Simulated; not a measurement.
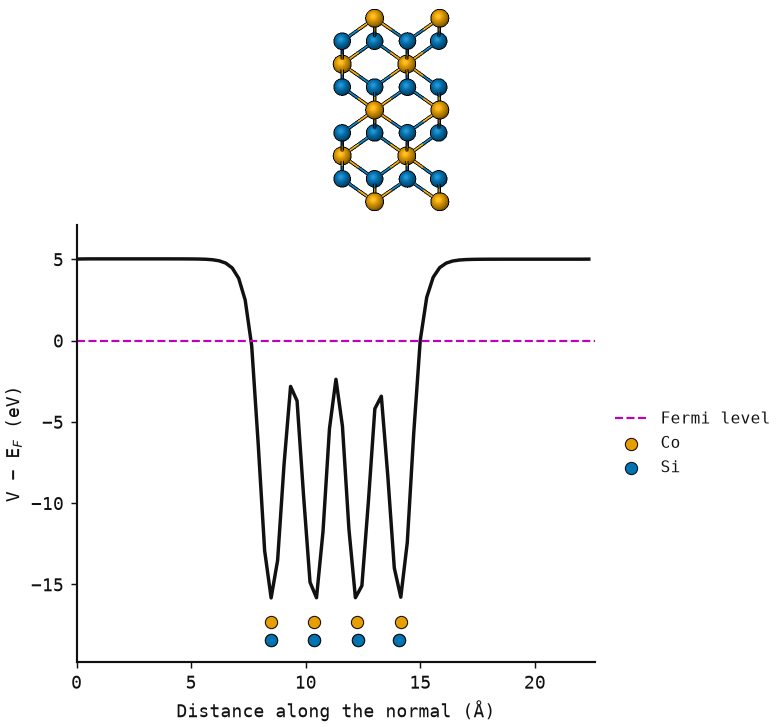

Plane-averaged electrostatic potential energy of an electron across the slab; circles at the bottom mark the heights of the atoms (positions after relaxation). The structure is drawn too.

The input:

```
crystal:
  lattice:
    - [3.7565103784, 0.0, 0.0]
    - [0.0, 5.3125079244, 0.0]
    - [0.0, 0.0, 22.6347655676]
  atoms:
    - { symbol: Co, position: [0.5, 0.5, 0.3755285194] }
    - { symbol: Si, position: [0.0, 0.75, 0.3755285194] }
    - { symbol: Si, position: [0.0, 0.25, 0.3755285194] }
    - { symbol: Co, position: [0.0, 0.0, 0.4585095065] }
    - { symbol: Si, position: [0.5, 0.25, 0.4585095065] }
    - { symbol: Si, position: [0.5, 0.75, 0.4585095065] }
    - { symbol: Co, position: [0.5, 0.5, 0.5414904935] }
    - { symbol: Si, position: [0.0, 0.75, 0.5414904935] }
    - { symbol: Si, position: [0.0, 0.25, 0.5414904935] }
    - { symbol: Co, position: [0.0, 0.0, 0.6244714806] }
    - { symbol: Si, position: [0.5, 0.25, 0.6244714806] }
    - { symbol: Si, position: [0.5, 0.75, 0.6244714806] }
basis:
  ecutwfc: 420
kpoints:
  mp_grid: { grid: [8, 6, 1] }
hamiltonian:
  xc: pbesol
scf:
  occupations: { method: gaussian, width: 0.1 }
output:
  forces: true
  eigenvalues: true
  write_density: true
  write_potential: true
  elf: true
  volumetric_format: npy
relax:
  adjacent_minimum: "off"
  f_tol: 0.03
  max_steps: 70
  constraints: [{ sites: [0, 1, 2, 3, 4, 5] }]
efield:
  axis: 3
  dipole_correction: true
  ramp_width: 0.04
```

Launched with:
```bash
dft run input.yaml --threads 2 --pin off --max-ram 5120MiB --backend cpu --events-out ev --progress --plain --runs-dir out
```

Question: What is the work function?

Answer: The work function is 5.01 eV on the top face and 5.03 eV on the bottom face. The two vacuum levels nearly agree, so the slab has next to no dipole along its normal.

Question: How thick are slab and vacuum?

Answer: The outermost atoms are 5.7 Å apart, which leaves 17.0 Å of vacuum in a cell 22.6 Å high.

The run has no spin polarisation, so a magnetic state may lie lower.

Timing: a run of the PBEsol relaxation behind this (12 atoms in its input) needed 1.9 min of wall time on 2 threads of Arm Neoverse V2, with a peak memory of 0.88 GiB. The host was shared, so the time is rough. The program was a development build.
